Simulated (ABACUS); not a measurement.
# Electronic-structure run of SiC (part 2 of 2)

The same run, continued: SiC (F-43m, 2 atoms in the cell); Kohn-Sham DFT of a periodic cell, r2SCAN, SG15 ONCV 1.2 PBE, no spin polarisation (ABACUS 3.10.1); cutoff 1292.54 eV, 6×6×6 k-mesh, fermi-dirac of 0.05 eV. The structure derives from an entry of the Crystallography Open Database.

Geometry of the input (Å; fractional positions):
```
0.0000  2.1790  2.1790
2.1790  0.0000  2.1790
2.1790  2.1790  0.0000
Si 0.0000  0.0000  0.0000
C  0.7500  0.7500  0.7500
```

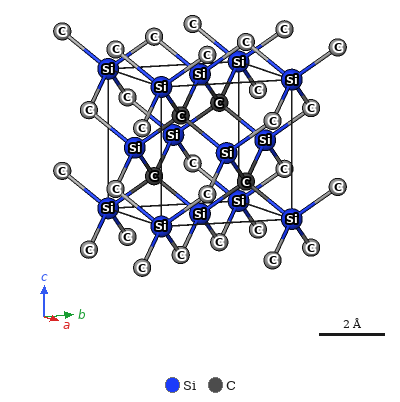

*The structure as given in the input (ball-and-stick view of the cell 4 times as large as that of the calculation, set on its symmetry axes, seen slightly off an axis; neighbours outside the cell are drawn fainter).*

Log, continued:
```
 -------------------------------------------
 SELF-CONSISTENT
 -------------------------------------------
                                 init_chg = atomic

 PW ALGORITHM --------------- ION=   1  ELEC=   1--------------------------------

 Density error is 0.361538738876
                          Error Threshold = 0.01
----------------------------------------------------------
     Energy           Rydberg                 eV
----------------------------------------------------------
 E_KohnSham     -19.2058803879       -261.3094083825
 E_Harris       -18.1007685730       -246.2735907719
 E_Fermi        0.6738053679         9.1675923464
----------------------------------------------------------

 PW ALGORITHM --------------- ION=   1  ELEC=   2--------------------------------

 Density error is 0.0321715644936
                          Error Threshold = 0.00451923423595
----------------------------------------------------------
     Energy           Rydberg                 eV
----------------------------------------------------------
 E_KohnSham     -19.2978105929       -262.5601829885
 E_Harris       -19.5893432922       -266.5266888526
 E_Fermi        0.7597101889         10.3363873976
----------------------------------------------------------

 PW ALGORITHM --------------- ION=   1  ELEC=   3--------------------------------

 Density error is 0.00155479246401
                          Error Threshold = 0.00040214455617
----------------------------------------------------------
     Energy           Rydberg                 eV
----------------------------------------------------------
 E_KohnSham     -19.3052267138       -262.6610844894
 E_Harris       -19.2698292927       -262.1794778677
 E_Fermi        0.7461780781         10.1522735847
----------------------------------------------------------

 PW ALGORITHM --------------- ION=   1  ELEC=   4--------------------------------

 Density error is 1.08197789848e-05
                          Error Threshold = 1.94349058001e-05
----------------------------------------------------------
     Energy           Rydberg                 eV
----------------------------------------------------------
 E_KohnSham     -19.3054873079       -262.6646300537
 E_Harris       -19.3032624276       -262.6343590043
 E_Fermi        0.7526075288         10.2397507492
----------------------------------------------------------

 PW ALGORITHM --------------- ION=   1  ELEC=   5--------------------------------

 Density error is 1.11132890552e-06
                          Error Threshold = 1.3524723731e-07
----------------------------------------------------------
     Energy           Rydberg                 eV
----------------------------------------------------------
 E_KohnSham     -19.3054922514       -262.6646973137
 E_Harris       -19.3062076379       -262.6744306469
 E_Fermi        0.7525714739         10.2392601976
----------------------------------------------------------

 PW ALGORITHM --------------- ION=   1  ELEC=   6--------------------------------

 Density error is 6.27784356724e-09
                          Error Threshold = 1.3891611319e-08
----------------------------------------------------------
     Energy           Rydberg                 eV
----------------------------------------------------------
 E_KohnSham     -19.3054924800       -262.6647004245
 E_KS(sigma->0) -19.3054924800       -262.6647004236
 E_Harris       -19.3055178241       -262.6650452489
 E_band         1.8432461002         25.0786497788
 E_one_elec     5.3518118364         72.8151355989
 E_Hartree      2.3692855955         32.2357842882
 E_xc           -6.0953681423        -82.9317381428
 E_Ewald        -20.9312217695       -284.7838821670
 E_entropy(-TS) -0.0000000001        -0.0000000018
 E_descf        0.0000000000         0.0000000000
 E_exx          0.0000000000         0.0000000000
 E_Fermi        0.7526247469         10.2399850131
----------------------------------------------------------

 charge density convergence is achieved
 final etot is -262.66470042 eV
 EFERMI = 10.239985013 eV

 STATE ENERGY(eV) AND OCCUPATIONS    NSPIN == 1
 1/4 kpoint (Cartesian) = 0.0000 0.0000 0.0000 (2133 pws)
       1       -6.93991     0.00925926
       2        9.38124     0.00925926
       3        9.38124     0.00925926
       4        9.38124     0.00925926
       5        15.9673    1.65780e-52
       6        17.1892    4.03782e-63
       7        17.1892    4.03782e-63
       8        17.1892    4.03782e-63
       9        24.6811        0.00000
      10        24.6811        0.00000
      11        26.9328        0.00000
      12        27.8244        0.00000
      13        27.8244        0.00000
      14        27.8244        0.00000

 2/4 kpoint (Cartesian) = 0.038244 0.038244 0.038244 (2169 pws)
       1       -6.38073      0.0740741
       2        6.86819      0.0740741
       3        9.03061      0.0740741
       4        9.03061      0.0740741
       5        16.1431    3.94506e-53
       6        17.7513    4.23971e-67
       7        17.7513    4.23971e-67
       8        18.3437    3.02969e-72
       9        23.1334        0.00000
      10        23.1334        0.00000
      11        26.0978        0.00000
      12        29.5274        0.00000
      13        31.2559        0.00000
      14        31.2559        0.00000

 3/4 kpoint (Cartesian) = 0.076488 0.076488 0.076488 (2181 pws)
       1       -4.80936      0.0740741
       2        2.88603      0.0740741
       3        8.48284      0.0740741
       4        8.48284      0.0740741
       5        15.4580    3.52090e-47
       6        17.5786    1.33921e-65
       7        17.5786    1.33921e-65
       8        20.1569    5.40441e-88
       9        24.5499        0.00000
      10        24.5499        0.00000
      11        25.6406        0.00000
      12        33.3497        0.00000
      13        34.0330        0.00000
      14        34.0330        0.00000

 4/4 kpoint (Cartesian) = 0.11473 0.11473 0.11473 (2186 pws)
       1       -3.31839      0.0370370
       2       0.487192      0.0370370
       3        8.25987      0.0370370
       4        8.25987      0.0370370
       5        15.1880    3.89941e-45
       6        17.1434    4.04074e-62
       7        17.1434    4.04074e-62
       8        20.3449        0.00000
       9        26.7141        0.00000
      10        27.8119        0.00000
      11        27.8119        0.00000
      12        30.7442        0.00000
      13        30.7442        0.00000
      14        33.0516        0.00000

------------------------------------------------------------------------------------------
 TOTAL-FORCE (eV/Angstrom)
------------------------------------------------------------------------------------------
                       Si1         0.0000000000         0.0000000000         0.0000000000
                        C1         0.0000000000         0.0000000000         0.0000000000
------------------------------------------------------------------------------------------

----------------------------------------------------------------
 TOTAL-STRESS (KBAR)
----------------------------------------------------------------
        12.1954853738        -0.0000000000        -0.0000000000
        -0.0000000000        12.1954853738         0.0000000000
        -0.0000000000         0.0000000000        12.1954853738
----------------------------------------------------------------
 TOTAL-PRESSURE: 12.195485 KBAR

 --------------------------------------------
 !FINAL_ETOT_IS -262.6647004244638879 eV
 --------------------------------------------
```

Standard output:
```
ABACUS v3.10.1

               Atomic-orbital Based Ab-initio Computation at UStc

 dft_functional readin is: MGGA_X_R2SCAN+MGGA_C_R2SCAN
 dft_functional in pseudopot file is: PBE
 Please make sure this is what you need
 dft_functional readin is: MGGA_X_R2SCAN+MGGA_C_R2SCAN
 dft_functional in pseudopot file is: PBE
 Please make sure this is what you need
 UNIFORM GRID DIM        : 40 * 40 * 40
 UNIFORM GRID DIM(BIG)   : 40 * 40 * 40
func,idMGGA_X_R2SCAN 497
func,idMGGA_C_R2SCAN 498
 ---------------------------------------------------------
 Self-consistent calculations for electrons
 ---------------------------------------------------------
 SPIN    KPOINTS         PROCESSORS  THREADS
 1       16              4           4
 ---------------------------------------------------------
 Use plane wave basis
 ---------------------------------------------------------
 ELEMENT NATOM       XC
 Si      1
 C       1
 ---------------------------------------------------------
 Initial plane wave basis and FFT box
 ---------------------------------------------------------
 -------------------------------------------
 SELF-CONSISTENT :
 -------------------------------------------
 START CHARGE      : atomic
 ITER       ETOT/eV          EDIFF/eV         DRHO         DKIN
 DA1     -2.61309408e+02   0.00000000e+00   3.6154e-01   1.7781e-01
 DA2     -2.62560183e+02  -1.25077461e+00   3.2172e-02   9.9298e-02
 DA3     -2.62661084e+02  -1.00901501e-01   1.5548e-03   1.1227e-02
 DA4     -2.62664630e+02  -3.54556428e-03   1.0820e-05   1.4236e-03
 DA5     -2.62664697e+02  -6.72599578e-05   1.1113e-06   2.8025e-04
 DA6     -2.62664700e+02  -3.11077829e-06   6.2778e-09   1.0425e-04
----------------------------------------------------------------
 TOTAL-STRESS (KBAR)
----------------------------------------------------------------
        12.1954853738        -0.0000000000        -0.0000000000
        -0.0000000000        12.1954853738         0.0000000000
        -0.0000000000         0.0000000000        12.1954853738
----------------------------------------------------------------
 TOTAL-PRESSURE: 12.195485 KBAR
```

Summary:

```tsv
quantity	value
outcome	converged
space group (tolerance 0.01 Å)	F-43m (216)
electrons treated	8
free energy	−262.6647 eV
Fermi energy of the self-consistent step	10.240 eV
gap on the k-point mesh	1.72 eV
pressure	1.22 GPa
largest force (length of the vector)	under 0.001 eV/Å
hardware	4 threads of Intel Xeon (Sapphire Rapids), 64 GiB of memory available, shared host
```
